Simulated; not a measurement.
System: Zr.

```yaml
crystal:
  lattice:
    - [3.23200, 0.00000, 0.00000]
    - [0.00000, 0.00000, -5.14700]
    - [-1.61600, 2.79899, 0.00000]
  atoms:
    - { symbol: Zr, position: [0.38510, 0.75000, 0.70456] }
    - { symbol: Zr, position: [0.61490, 0.25000, 0.29544] }
```

Space group P2₁/m; changed on purpose from its base cell (atom 1 (Zr) moved by (+0.300, +0.000) A along [1 1 0] and z); computed pressure about −4 GPa in this cell.

Theory: DFT PBEsol, scalar-relativistic, plane waves, PAW.

Q: What can the converged valence pseudo-density and electron localisation function tell about the bonding?

A: Zr–Zr (3.23 Å): ρ is about 0.18 e/Å³ halfway; the ELF is about 0.25 at the midpoint: no shared electron pair shows on this line.

Q: Does the calculation give a band gap?

A: It has no gap at the Fermi level at this level of theory.

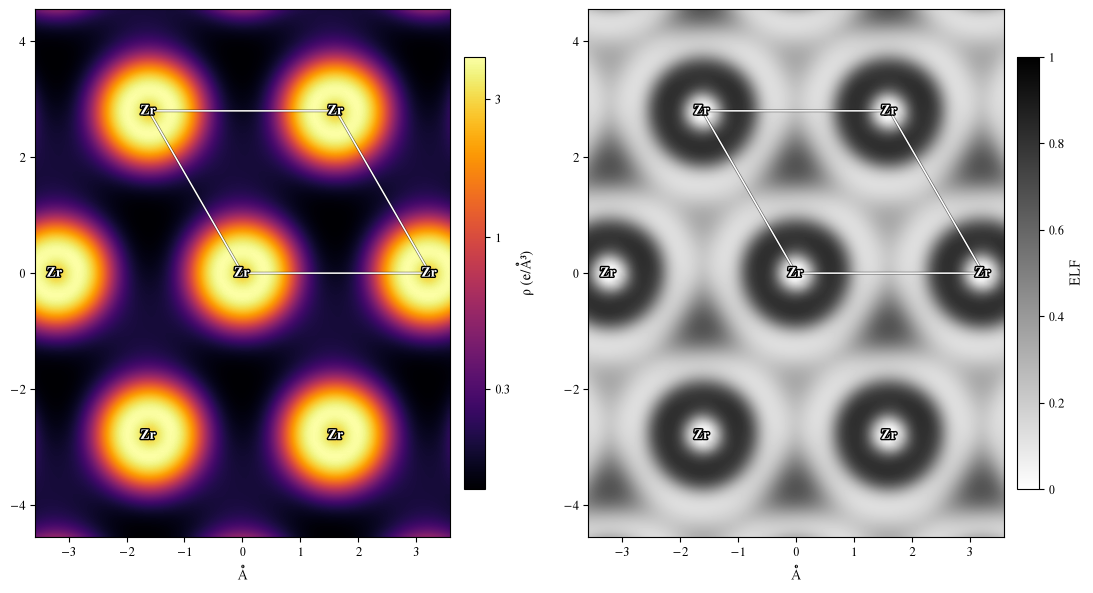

Computed valence pseudo-density and electron localisation function on the (010) plane of the conventional cell, in this order. 

In a PAW calculation such maps are meaningful between the atoms, not at the nuclei.

Cost: the PBEsol single point behind this (2 atoms in its input) needed 51 s (wall time) on one thread of Arm Neoverse V1, with a peak memory of 0.81 GiB. Launch command: `dft run input.yaml --threads 1 --pin off --max-ram 2560MiB --backend cpu --events-out ev --progress --plain --runs-dir out`. The host was shared with other jobs. The program was a development build.
